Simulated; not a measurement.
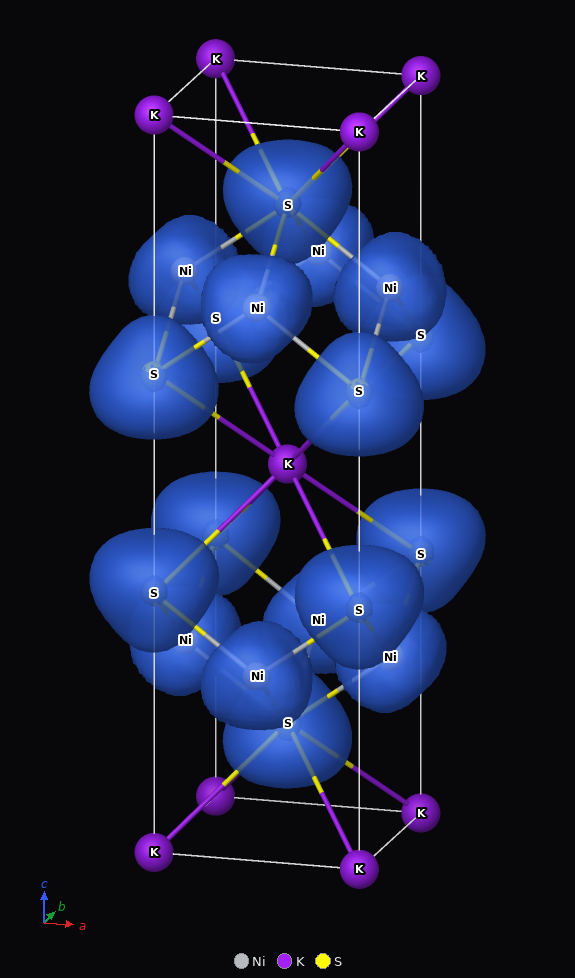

Figure. KNi₂S₂. Isosurface of the spin density at +0.015 e/Å³ (blue), seen slightly off an axis. Sticks mark near contacts.

Space group I4/mmm; spin-polarised.

Theory: Kohn-Sham DFT of a periodic cell, revPBE with D4, built-in PAW.

```cif
data_structure
_symmetry_space_group_name_H-M 'P 1'
_symmetry_Int_Tables_number 1
_cell_length_a 3.6821
_cell_length_b 3.6821
_cell_length_c 13.1783
_cell_angle_alpha 90.000
_cell_angle_beta 90.000
_cell_angle_gamma 90.000
_cell_volume 178.67
loop_
_atom_site_label
_atom_site_type_symbol
_atom_site_fract_x
_atom_site_fract_y
_atom_site_fract_z
_atom_site_occupancy
Ni1 Ni 0.50000 0.00000 0.25000 1
Ni2 Ni 0.00000 0.50000 0.75000 1
Ni3 Ni 0.00000 0.50000 0.25000 1
Ni4 Ni 0.50000 0.00000 0.75000 1
K1 K 0.00000 0.00000 0.00000 1
K2 K 0.50000 0.50000 0.50000 1
S1 S 0.50000 0.50000 0.14883 1
S2 S 0.00000 0.00000 0.64883 1
S3 S 0.00000 0.00000 0.35117 1
S4 S 0.50000 0.50000 0.85117 1
```

Q: Where is the spin, and how is it ordered?

A: The spin density sits on Ni: +0.8 μB (×4) in one cell of 10 atoms, with smaller moments on other sites: S (up to +0.15 μB): parallel moments (a ferromagnetic arrangement) in this solution. The cell of the calculation (5 atoms) carries 2.1 μB of net spin moment.

The revPBE+D4 cell relaxation behind this (5 atoms in its input) took 49 s of wall time on 2 threads of AMD EPYC 9R45 (Zen 5), with a peak memory of 0.82 GiB. The command was `dft run input.yaml --threads 2 --pin off --max-ram 5632MiB --backend cpu --events-out ev --progress --plain --runs-dir out`. The host was shared with other jobs. The program was a development build.
